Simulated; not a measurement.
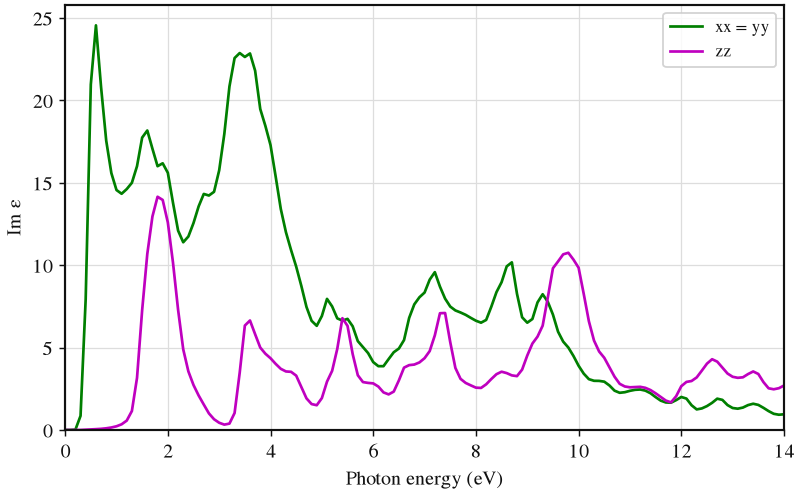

Imaginary part of the dielectric function from interband transitions, 24×24×24 mesh, 0.1 eV broadening.

System: WN₂, space group R-3m (No. 166), 3 atoms in the cell; a = 5.05 Å, b = 5.05 Å, c = 5.05 Å, α = 34.64°, β = 34.64°, γ = 34.64°.

Level of theory: DFT PBE+D3(BJ), scalar-relativistic, plane waves, PAW, no spin polarisation, 12×12×12 k mesh, 420 eV cutoff, Gaussian smearing of 0.01 eV.

Question: Where does absorption set in?

Answer: The smallest direct gap is 0.40 eV; Im ε reaches a twentieth of its peak at about 0.4 eV.

Question: Where are the main peaks of Im ε?

Answer: The most prominent peaks of Im ε (xx = yy) lie at 0.6 eV (25), 1.6 eV (18), 3.4 eV (23) and 8.7 eV (10). For zz they lie at 1.8 eV (14), 3.6 eV (6.6), 5.4 eV (6.8) and 9.8 eV (11).

Independent particles: no excitons or local fields. Spin-orbit coupling is left out, which matters for W.

The PBE+D3(BJ) single point behind this (3 atoms in its input) took 6 min (wall time) on one thread of Arm Neoverse V1, with a peak memory of 2.2 GiB. The host was shared with other jobs. The program was a development build.
